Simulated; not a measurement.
# Run report: Ni3Ge, geometry relaxation (part 2 of 2)

The same run, continued: Ni3Ge (Pm-3m, 8 atoms in the cell); DFT r2SCAN, scalar-relativistic, plane waves, PAW, spin-polarised; cutoff 500 eV, 10×10×10 k-mesh, Gaussian smearing of 0.1 eV, collinear spins. The structure derives from a Materials Project entry. It belongs to a series of runs on one base structure; here: 0 of 6 Ni sites taken by Co, cell and atoms relaxed.

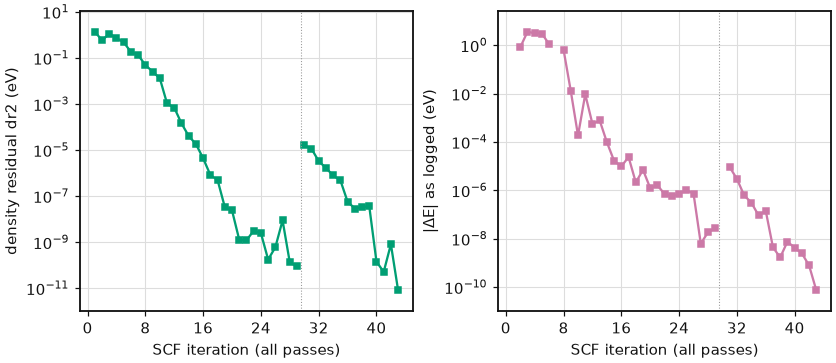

Figure 1. Convergence of the self-consistent field: density residual dr2 and size of the energy change against the SCF iteration. The dotted lines part the SCF passes of the relaxation: geometry steps, rejected trials and re-solves on a re-selected basis. The passes take 29 and 14 iterations.

```
basis re-selected at this cell: Δ(F+E_penalty+E_count) = -8.004e-11 eV, ΔP = +0.000 GPa vs the last step (what re-selecting the basis moved, of the pressure what is left beyond the Pulay correction that the steps carried, after the strain that the cell walked since its last selection, with what the two solves' SCF thresholds leave and, on support functions, any second-order correction that the steps lacked; it is no measure of the basis error at this ecutwfc). This SCF's stress stands 6.46e-3 GPa from its target on what of the cell is left free (relax.cell.stress_tol is 1.50e-1 GPa) and its largest allowed force component is 5.50e-29 eV/Å (relax.f_tol is 1.50e-2 eV/Å): within both
SCF converged after 14 iterations
Stability not checked: this state was not tested for a lower state beside it, because the mixer in use, unlike msr1, does not test its closes by its own steps (another_mixer; see scf.mixing.algorithm and scf.lower_state_search)
Magnetization: 0.1907 μB (68.0953 up, 67.9047 down)
Absolute magnetization: 0.3010 μB (∫|ρ↑−ρ↓|, with the PAW one-centre terms)
Spin contamination: 0.0017 ħ² per cell (⟨S²⟩ above its minimum at these occupations)
Per-site moments (μB) at R_I (Å): [(0.03896324436145362, 1.0303991618836654), (0.03896324436145359, 1.0303991618836654), (0.03896324436145359, 1.0303991618836654), (0.0389632443614536, 1.0303991618836654), (0.03896324436145349, 1.0303991618836654), (0.038963244361453424, 1.0303991618836654), (-0.003996664508761488, 1.0303991618836654), (-0.003996664508761542, 1.0303991618836654)]
Free energy (F): -43679.518847 eV
Harris-Foulkes:  -43679.518847 eV  (|F-HF|=0.00e0)
Internal energy: -43679.499783 eV  (E = F + TS)
E sigma→0 (E₀):  -43679.509315 eV
Entropy (-TS):   -0.019064 eV (-2.383 meV/atom)
Fermi energy:    18.491754 eV
--- Per-component energies (eV) ---
  E_band       = -1841.271475
  E_kinetic    = 1933.237983
  E_local      = -24414.492630  (includes V_loc(G=0)·N_el)
  E_nonlocal   = 4701.813745
  E_hartree    = 10386.954634
  E_xc         = -615.232378
  E_vxc        = -844.655512  (∫ρ·V_xc dr)
  E_paw        = -13953.261013  (= ΣΔE_a)
  E_vpaw       = -4051.321031  (= ΣTr[D̂ρ^β])
  E_aug_tail   = 0.001399  (compensation charges beyond the density's cutoff)
  E_vtau       = 60.235644  (kinetic-family band-sum trace: ∫τ·v_τ [+ j·A + Jᵃ·Aᵃ] dr)
  E_ewald      = -21714.549579
  E_core_change = -3.971943  (= ΣΔE_core)
  E_smearing   = -0.019064  (= −TS)
  E_closure    = 0.000000  (closes the sum)
  Σ components = -43679.518847   (vs F -43679.518847, Δ=0.00e0)
--- Forces (eV/Å), atoms counted from 1 ---
  atom   1  Ni    -0.00000000    -0.00000000    -0.00000000
  atom   2  Ni    -0.00000000     0.00000000    -0.00000000
  atom   3  Ni    -0.00000000     0.00000000     0.00000000
  atom   4  Ni     0.00000000     0.00000000     0.00000000
  atom   5  Ni    -0.00000000    -0.00000000    -0.00000000
  atom   6  Ni    -0.00000000    -0.00000000    -0.00000000
  atom   7  Ge    -0.00000000     0.00000000     0.00000000
  atom   8  Ge    -0.00000000     0.00000000    -0.00000000
  max |Σ_I F_I| component: 3.75e-28 eV/Å
--- Stress (GPa, compression-positive) ---
        0.006456       0.000000       0.000000
       -0.000000       0.006456      -0.000000
       -0.000000      -0.000000       0.006456
  P = ⅓ Tr σ = 0.0065 GPa (0.065 kbar)
--- Band table (eV; the first three rows and the last of 94) ---
  k-point 0 ↑: bands = ["-88.3066", "-88.2842", "-88.2842", "-88.2842", "-88.2732", "-88.2732", "-47.3219", "-47.3219", "-47.3219", "-47.3016", "-47.3016", "-47.3016", "-47.2658", "-47.2446", "-47.2446", "-47.2446", "-47.1931", "-47.1931", "-47.1931", "-47.1041", "-47.1041", "-47.1041", "-47.0762", "-47.0762", "-6.9130", "-6.9130", "-6.9119", "-6.9119", "-6.9119", "-6.8980", "-6.8980", "-6.8980", "-6.8710", "-6.8710", "5.3783", "9.1276", "13.3825", "14.2359", "14.2359", "14.2359", "14.4156", "14.4156", "14.4156", "14.5227", "14.5227", "14.9492", "14.9492", "14.9492", "16.2038", "16.2038", "16.2038", "16.9549", "16.9549", "16.9549", "17.0042", "17.0042", "17.0042", "17.2529", "17.2529", "17.3934", "17.3934", "17.3934", "17.7661", "17.7661", "17.8532", "18.1005", "18.2170", "18.2170", "18.2170", "18.4684", "18.4684", "18.4684", "19.2520", "22.7311", "22.8616", "22.8616", "22.8616", "25.6008", "25.6008", "29.5387", "29.5387", "29.5387", "32.6972", "32.6972", "32.6972", "35.1336", "35.1336", "35.1336", "36.7689"]
  k-point 1 ↑: bands = ["-88.3061", "-88.2847", "-88.2839", "-88.2839", "-88.2734", "-88.2734", "-47.3206", "-47.3201", "-47.3201", "-47.3019", "-47.2991", "-47.2991", "-47.2627", "-47.2456", "-47.2456", "-47.2433", "-47.1948", "-47.1948", "-47.1944", "-47.1083", "-47.1041", "-47.1041", "-47.0777", "-47.0777", "-6.9118", "-6.9118", "-6.9112", "-6.9112", "-6.9112", "-6.8980", "-6.8980", "-6.8979", "-6.8718", "-6.8718", "5.4674", "9.0938", "13.4007", "13.6079", "14.0123", "14.0123", "14.4679", "14.4679", "14.6486", "14.6486", "14.8598", "14.8972", "14.9699", "14.9699", "16.1995", "16.1995", "16.2449", "16.5757", "16.8293", "16.8293", "16.9223", "17.0395", "17.0395", "17.2785", "17.2785", "17.3572", "17.3572", "17.6634", "17.7723", "17.7723", "17.8236", "18.0623", "18.2199", "18.2417", "18.2417", "18.4418", "18.6120", "18.6120", "19.4105", "22.9184", "22.9184", "23.0547", "23.3506", "25.7590", "25.7590", "28.9115", "29.4969", "29.4969", "31.9874", "31.9874", "32.8532", "35.4552", "35.8437", "35.8437", "36.0693"]
  k-point 2 ↑: bands = ["-88.3045", "-88.2863", "-88.2831", "-88.2831", "-88.2742", "-88.2742", "-47.3176", "-47.3151", "-47.3151", "-47.3027", "-47.2926", "-47.2926", "-47.2530", "-47.2484", "-47.2484", "-47.2397", "-47.2001", "-47.2001", "-47.1981", "-47.1206", "-47.1037", "-47.1037", "-47.0817", "-47.0817", "-6.9094", "-6.9094", "-6.9092", "-6.9083", "-6.9083", "-6.8980", "-6.8980", "-6.8979", "-6.8743", "-6.8743", "5.7311", "8.9515", "12.9306", "13.4297", "13.7707", "13.7707", "14.3021", "14.3021", "14.7264", "14.9332", "14.9332", "15.0416", "15.0416", "15.1294", "16.1163", "16.1731", "16.1731", "16.3657", "16.5571", "16.6127", "16.6127", "17.0875", "17.0875", "17.2861", "17.2861", "17.3549", "17.3549", "17.7102", "17.7102", "17.9122", "17.9330", "17.9340", "18.2281", "18.3581", "18.3581", "18.3878", "18.9130", "18.9130", "19.8888", "23.1062", "23.1062", "23.9512", "24.6319", "26.2456", "26.2456", "27.5510", "28.9032", "28.9032", "31.4777", "31.4777", "33.3093", "34.6001", "34.6001", "34.7667", "35.7345"]
  k-point 46 ↓: bands = ["-88.2256", "-88.2231", "-88.2165", "-88.2165", "-88.2099", "-88.2074", "-47.2529", "-47.2392", "-47.2116", "-47.2104", "-47.2070", "-47.2051", "-47.2004", "-47.2004", "-47.1987", "-47.1987", "-47.1607", "-47.1473", "-47.1021", "-47.0854", "-47.0476", "-47.0422", "-47.0122", "-47.0011", "-6.9086", "-6.9044", "-6.9033", "-6.8996", "-6.8995", "-6.8993", "-6.8987", "-6.8984", "-6.8817", "-6.8767", "7.6974", "8.1048", "10.7387", "11.2251", "13.0331", "13.8023", "14.4144", "14.4872", "14.6552", "14.7987", "15.4881", "15.5573", "15.7542", "15.7808", "15.7861", "15.9401", "16.3731", "16.4047", "16.4684", "16.4911", "16.7478", "16.7896", "16.7900", "16.8422", "17.2065", "17.2718", "17.2818", "17.3163", "17.5236", "17.5728", "17.6413", "17.7010", "17.9350", "18.2329", "19.5178", "20.1224", "20.1918", "21.4865", "22.7346", "23.3305", "24.6090", "24.9270", "25.2070", "26.0189", "27.8588", "28.3177", "28.4140", "29.2920", "30.1914", "30.9356", "32.0278", "32.0582", "32.0868", "32.5038", "32.5298"]
--- Relaxed structure (1 steps of the walk, 1 accepted, 1 SCFs on fresh bases) ---
  F+E_penalty+E_count = -43679.51884678 eV   max|allowed force component| = 5.502e-29 eV/Å   (the final SCF, on the basis selected at the relaxed cell)
  cell:  # Å, volume = 88.1698 Å³
    - [-3.5326168955, 3.5326168955, 0.0]
    - [0.0, 3.5326168955, -3.5326168955]
    - [-3.5326168955, 0.0, -3.5326168955]
  atoms:
    - { symbol: Ni, position: [0.5, 0.5, 0.0] }
    - { symbol: Ni, position: [0.0, 0.0, 0.5] }
    - { symbol: Ni, position: [0.5, 0.0, 0.5] }
    - { symbol: Ni, position: [0.0, 0.5, 0.0] }
    - { symbol: Ni, position: [0.5, 0.0, 0.0] }
    - { symbol: Ni, position: [0.0, 0.5, 0.5] }
    - { symbol: Ge, position: [0.0, 0.0, -0.0] }
    - { symbol: Ge, position: [0.5, 0.5, 0.5] }
--- Löwdin populations: 8 sites ---
  site symbol       q [e]    m [muB]
     0     Ni     17.6256     0.0383
     1     Ni     17.6256     0.0383
     2     Ni     17.6256     0.0383
     3     Ni     17.6256     0.0383
     4     Ni     17.6256     0.0383
     5     Ni     17.6256     0.0383
     6     Ge     14.5183    -0.0108
     7     Ge     14.5183    -0.0108
  spilling = 0.008895 (of n_electrons = 136.000000)
```

File populations.tsv:
```
# site	symbol	l	j	q_up	q_dn
# orbitals = lowdin
# n_electrons = 136.000000
# spilling = 0.008895
0	Ni	0_3S	-	0.996103	0.996117
0	Ni	0_4S	-	0.354855	0.357204
0	Ni	1_3P	-	2.998127	2.998152
0	Ni	2_3D	-	4.482874	4.442189
1	Ni	0_3S	-	0.996103	0.996117
1	Ni	0_4S	-	0.354855	0.357204
1	Ni	1_3P	-	2.998127	2.998152
1	Ni	2_3D	-	4.482874	4.442189
2	Ni	0_3S	-	0.996103	0.996117
2	Ni	0_4S	-	0.354855	0.357204
2	Ni	1_3P	-	2.998127	2.998152
2	Ni	2_3D	-	4.482874	4.442189
3	Ni	0_3S	-	0.996103	0.996117
3	Ni	0_4S	-	0.354855	0.357204
3	Ni	1_3P	-	2.998127	2.998152
3	Ni	2_3D	-	4.482874	4.442189
4	Ni	0_3S	-	0.996103	0.996117
4	Ni	0_4S	-	0.354855	0.357204
4	Ni	1_3P	-	2.998127	2.998152
4	Ni	2_3D	-	4.482874	4.442189
5	Ni	0_3S	-	0.996103	0.996117
5	Ni	0_4S	-	0.354855	0.357204
5	Ni	1_3P	-	2.998127	2.998152
5	Ni	2_3D	-	4.482874	4.442189
6	Ge	0_4S	-	0.757814	0.758777
6	Ge	1_4P	-	1.497148	1.506952
6	Ge	2_3D	-	4.998784	4.998799
7	Ge	0_4S	-	0.757814	0.758777
7	Ge	1_4P	-	1.497148	1.506952
7	Ge	2_3D	-	4.998784	4.998799
```

Trajectory as extended XYZ (Å, eV, eV/Å), 2 frames, from step=1 to step=2:
```
8
Lattice="-3.5326 3.5326 0.0000 0.0000 3.5326 -3.5326 -3.5326 0.0000 -3.5326" Properties=species:S:1:pos:R:3:forces:R:3 step=1 energy=-43679.51885 pressure_GPa=0.01
Ni   -1.7663    3.5326   -1.7663    0.0000   0.0000   0.0000
Ni   -1.7663    0.0000   -1.7663    0.0000   0.0000   0.0000
Ni   -3.5326    1.7663   -1.7663    0.0000   0.0000   0.0000
Ni    0.0000    1.7663   -1.7663    0.0000   0.0000   0.0000
Ni   -1.7663    1.7663    0.0000    0.0000   0.0000   0.0000
Ni   -1.7663    1.7663   -3.5326    0.0000   0.0000   0.0000
Ge    0.0000    0.0000    0.0000    0.0000   0.0000   0.0000
Ge   -3.5326    3.5326   -3.5326    0.0000   0.0000   0.0000
8
Lattice="-3.5326 3.5326 0.0000 0.0000 3.5326 -3.5326 -3.5326 0.0000 -3.5326" Properties=species:S:1:pos:R:3:forces:R:3 step=2 energy=-43679.51885 pressure_GPa=0.01
Ni   -1.7663    3.5326   -1.7663    0.0000   0.0000   0.0000
Ni   -1.7663    0.0000   -1.7663    0.0000   0.0000   0.0000
Ni   -3.5326    1.7663   -1.7663    0.0000   0.0000   0.0000
Ni    0.0000    1.7663   -1.7663    0.0000   0.0000   0.0000
Ni   -1.7663    1.7663    0.0000    0.0000   0.0000   0.0000
Ni   -1.7663    1.7663   -3.5326    0.0000   0.0000   0.0000
Ge    0.0000    0.0000    0.0000    0.0000   0.0000   0.0000
Ge   -3.5326    3.5326   -3.5326    0.0000   0.0000   0.0000
```

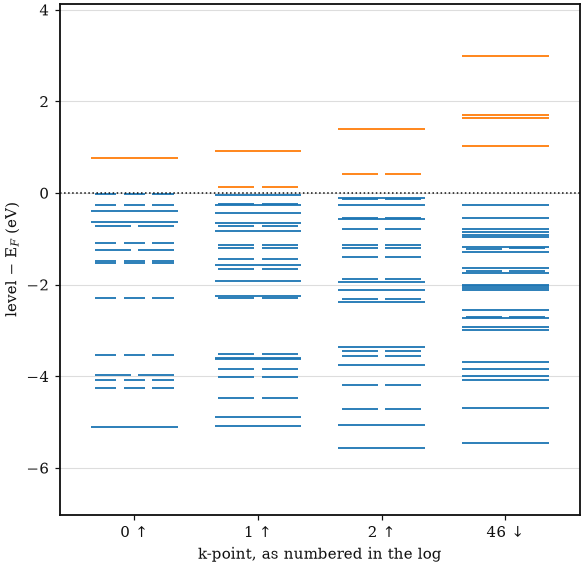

Figure 2. Kohn–Sham levels near the Fermi level (dotted) at the few k-points that the log prints; levels within 0.02 eV of each other stand side by side. The system is metallic on the full mesh.

This output came from the following input.

The input:
```yaml
crystal:
  lattice:
    - [-3.5326168955, 3.5326168955, 0.0]
    - [0.0, 3.5326168955, -3.5326168955]
    - [-3.5326168955, 0.0, -3.5326168955]
  atoms:
    - { symbol: Ni, position: [0.5, 0.5, 0.0], spin: 2.0 }
    - { symbol: Ni, position: [0.0, 0.0, 0.5], spin: 2.0 }
    - { symbol: Ni, position: [0.5, 0.0, 0.5], spin: 2.0 }
    - { symbol: Ni, position: [0.0, 0.5, 0.0], spin: 2.0 }
    - { symbol: Ni, position: [0.5, 0.0, 0.0], spin: 2.0 }
    - { symbol: Ni, position: [0.0, 0.5, 0.5], spin: 2.0 }
    - { symbol: Ge, position: [0.0, 0.0, 0.0] }
    - { symbol: Ge, position: [0.5, 0.5, 0.5] }
basis:
  ecutwfc: 500
kpoints:
  mp_grid: { grid: [10, 10, 10] }
hamiltonian:
  xc: r2scan
scf:
  occupations: { method: gaussian, width: 0.1 }
output:
  forces: true
  stress: true
  eigenvalues: true
  populations: true
magnetization:
  spin_polarized: true
relax:
  adjacent_minimum: "off"
  f_tol: 0.015
  max_steps: 60
  cell: { stress_tol: 0.15 }
```

Launch command:
```bash
dft run input.yaml --threads 1 --pin off --max-ram 2560MiB --backend cpu --events-out ev --progress --plain --runs-dir out
```

Key numbers:

| quantity | value |
| --- | --- |
| outcome | converged |
| space group (tolerance 0.01 Å) | Pm-3m (221) |
| electrons treated | 136 |
| free energy | −43679.5188 eV |
| Fermi energy | 18.492 eV |
| gap on the k-point mesh | none (metallic) |
| net moment of the cell | 0.19 μB |
| integrated absolute moment | 0.30 μB |
| pressure | 0.01 GPa |
| final volume | 88.17 Å³ |
| largest force (length of the vector) at the end | under 0.001 eV/Å |
| final cell | a = 4.996 Å, b = 4.996 Å, c = 4.996 Å, α = 60.00°, β = 60.00°, γ = 60.00° |
| hardware | 1 thread of Intel Xeon @ 2.50GHz (Skylake/Cascade Lake), 189 GiB of memory available, shared host |
| wall time | 12 min |
| peak memory | 1.2 GiB |

Remarks:

The electronic state found may not be the lowest one. Warnings of the run: starting moments were lost or changed.
